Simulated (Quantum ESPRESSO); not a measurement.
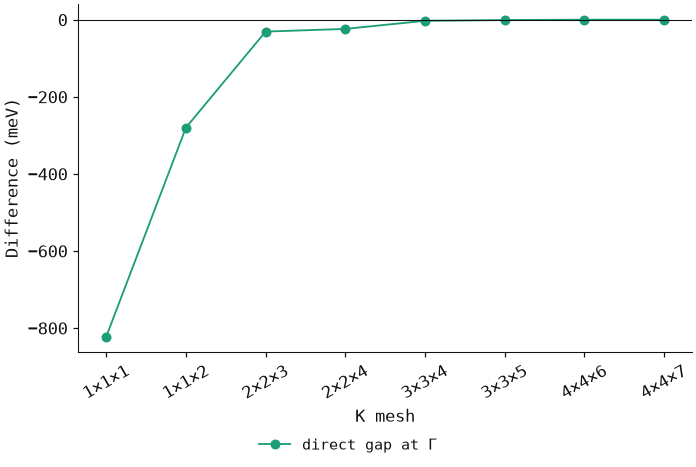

Gaps of TiO2, space group P1 (No. 1), 6 atoms in the cell, atoms moved at random, drawn with an rms of 0.15 Å (a = 4.60 Å, b = 4.60 Å, c = 2.96 Å, α = 90.00°, β = 90.00°, γ = 90.00°) as the k mesh is raised, all else fixed. The plot shows differences from the last run. Method: PBE, PseudoDojo 0.4.1 SR PBE standard, no spin polarisation, no spin-orbit coupling, 1143 eV cutoff, Methfessel-Paxton smearing of 0.05 eV (Quantum ESPRESSO).

How well are these gaps converged with the k mesh?

The direct gap at Γ starts −822 meV from the last run and stays within 10 meV of it from 3×3×4 on.

| k mesh | direct gap at Γ (eV) |
| --- | --- |
| 1×1×1 | 0.739 |
| 1×1×2 | 1.281 |
| 2×2×3 | 1.530 |
| 2×2×4 | 1.537 |
| 3×3×4 | 1.558 |
| 3×3×5 | 1.560 |
| 4×4×6 | 1.561 |
| 4×4×7 | 1.561 |

LDA, GGA and most meta-GGA functionals understate gaps. The cell comes from a database of computed structures, and whether it is the stable form of this composition wasn't checked.

Time and hardware: 8 timed runs behind this (PBE single point; inputs of 6 atoms) took 6.2 s to 4.4 min of wall time each (median 71 s), on one thread of Arm Neoverse V1. Launch command: `OMP_NUM_THREADS=1 pw.x -in pw.in > pw.out`. The hosts were shared with other jobs, which can slow a run. Quantum ESPRESSO was version 7.5.
